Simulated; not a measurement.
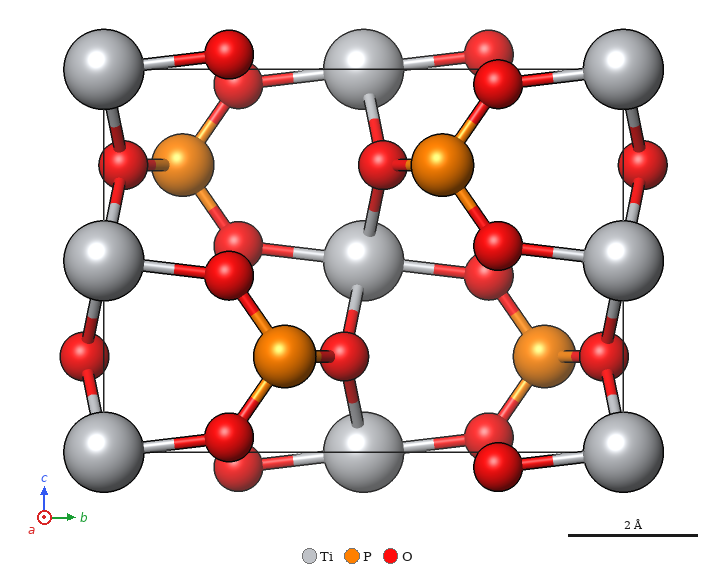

The image is a ball-and-stick drawing of a crystal, viewed along the a axis. One conventional unit cell is framed, with atoms on its boundary repeated.

Cell dimensions are a = 5.49 Å, b = 8.11 Å, c = 5.97 Å, α = 90.00°, β = 90.00°, γ = 90.00°.

The bonds drawn are O–P up to 2.01 Å, O–Ti up to 2.57 Å (cut-off distances).

The composition is TiPO$_{4}$.

What kind of lattice is this?

Answer. Base-centred orthorhombic.

Which atoms are bonded to P?

Answer. Four O in a tetrahedral arrangement at about 1.5 Å.

What is the coordination of Ti?

Answer. Six O in a distorted octahedral arrangement at about 2.0 to 2.1 Å. Not all metal-metal contacts are counted.

Does the bonding give isolated units, chains, sheets or a framework?

Answer. The bonds build a three-dimensional framework.

Source of the structure: a structure as deposited in the Crystallography Open Database. A relaxation with DFT, PBE, plane waves, PAW gave the geometry drawn.

Time and hardware: the PBE relaxation behind this (12 atoms in its input) took 24 s on 4 threads of Intel Xeon 6975P-C (Granite Rapids), with a peak memory of 0.68 GiB. The host was shared, so the time is rough. The program was a development build.
